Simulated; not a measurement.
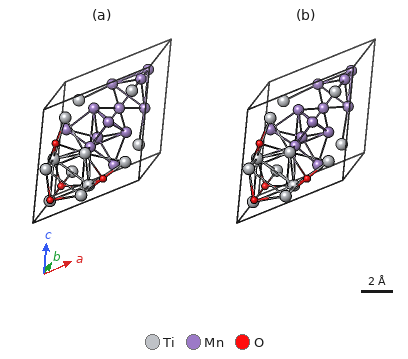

The structure of crystalline Ti3Mn3O (set up in Fd-3m) before (left) and after (right) a relaxation, at one scale.

Style: ball-and-stick. Shown: the cell of the calculation, slightly off an axis.

Computed with an electronic-structure code, DFT, PBE, plane-wave PAW, default files, scalar-relativistic. (plane-wave cutoff 420 eV; k-point mesh 5 × 5 × 5; occupations fermi dirac; smearing width 0.05 eV; collinear spin; atoms relaxed in a fixed cell; force threshold 0.02 eV/Å; at most 60 steps)

Describe what moved and what it gained.

The largest moves, 0.12 Å, are those of Mn atoms. Largest moves by element: Mn 0.12 Å, Ti 0.09 Å. O stays in place. The cell stays as it was. Some distances before and after: Mn–Mn 2.669 → 2.479 Å, Ti–Ti 2.904 → 3.033 Å, Mn–Ti 2.600 → 2.696 Å, Mn–Ti 2.881 → 2.815 Å. Bond angles that change, for instance: Mn–Mn–Mn 67.1° → 62.9°, Mn–Mn–Mn 112.9° → 117.1°, Ti–O–Ti 91.0° → 87.7°. The space group stays Fd-3m (No. 227). The energy falls by 1.537 eV per cell of the calculation in 3 accepted moves (4 points after the start). The largest force component goes from 1.2 to 0.0065 eV/Å. 1 step only repeated the SCF at the same geometry.

Cost: the run behind this (28 atoms in its input) took 9.1 min on 2 threads of Arm Neoverse V2, with a peak memory of 2.1 GiB. The command was `dft run input.yaml --threads 2 --pin off --max-ram 5120MiB --backend cpu --events-out ev --progress --plain --runs-dir out`. The host was shared, and the program was a development build.
